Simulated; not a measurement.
Input

```
crystal:
  lattice:
    - [0.0, -4.5411489476, 0.0]
    - [2.2705502547, 2.2705744738, -3.2156746083]
    - [4.5411005094, 0.0, 3.2156746083]
  atoms:
    - { symbol: Sb, position: [1.0, 0.0, 0.0] }
    - { symbol: Sb, position: [0.6666666667, 0.3333333333, 0.3333333333] }
    - { symbol: Sb, position: [0.3333333333, 0.6666666667, 0.6666666667] }
    - { symbol: Ni, position: [1.0, 1.0, 0.5] }
    - { symbol: Ni, position: [0.6666666667, 0.3333333333, 0.8333333333] }
    - { symbol: Ni, position: [0.3333333333, 0.6666666667, 0.1666666667] }
basis:
  ecutwfc: 420
kpoints:
  mp_grid: { grid: [10, 10, 8] }
hamiltonian:
  xc: pbesol
scf:
  occupations: { method: gaussian, width: 0.1 }
output:
  forces: true
  stress: true
  eigenvalues: true
  write_density: true
  write_potential: true
  elf: true
  volumetric_format: npy
relax:
  adjacent_minimum: "off"
  f_tol: 0.015
  max_steps: 60
  cell: { stress_tol: 0.15 }
```

Run with:

```sh
dft run input.yaml --threads 1 --pin off --max-ram 2560MiB --backend cpu --events-out ev --progress --plain --runs-dir out
```

The fields are those of the run's last geometry, not of the input's.

Space group Pm-3m; a cell that goes back to a database of computed crystals (as listed there, or changed since), not necessarily the ambient phase; computed without spin polarisation.

The calculation used an electronic-structure code, DFT PBEsol, scalar-relativistic, plane waves, PAW.

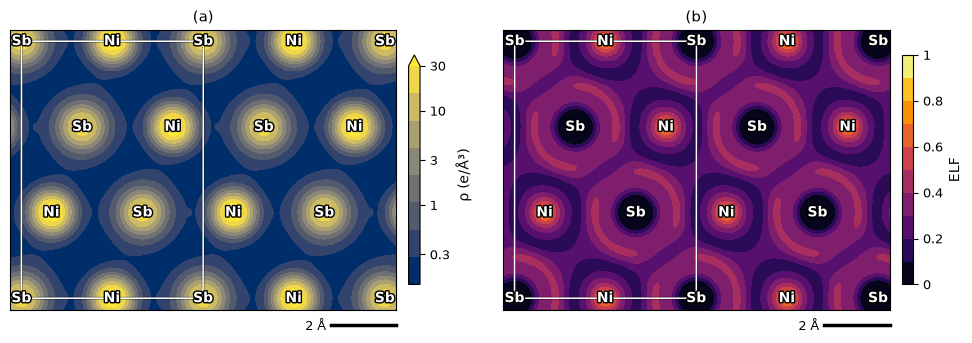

NiSb. (a) valence charge density (pseudo); (b) electron localisation function on the (110) plane of the calculation cell.

In a PAW calculation such maps are meaningful between the atoms, not at the nuclei.

**What does the map show?**

The plane passes through Sb and Ni nuclei. Ni–Sb (2.78 Å): ρ is about 0.28 e/Å³ halfway; the ELF is about 0.40 at the midpoint. Sb–Sb (3.21 Å): ρ at the midpoint is about 0.19 e/Å³; the ELF is about 0.25 at the midpoint: no localised pair shows between them. Between the atoms the lowest density in this plane is 0.14 e/Å³. The features right at Ni lie inside the PAW spheres, where the map follows smoothed inner orbitals and isn't to be read closely.

**Does the calculation make it a metal, or give it a gap?**

It is gapless in this calculation (a metal or semimetal).

The PBEsol cell relaxation behind this (6 atoms in its input) took 2.7 min on one thread of Intel Xeon Platinum 8259CL (Skylake/Cascade Lake), with a peak memory of 1.1 GiB. The host was shared with other jobs. The program was a development build.
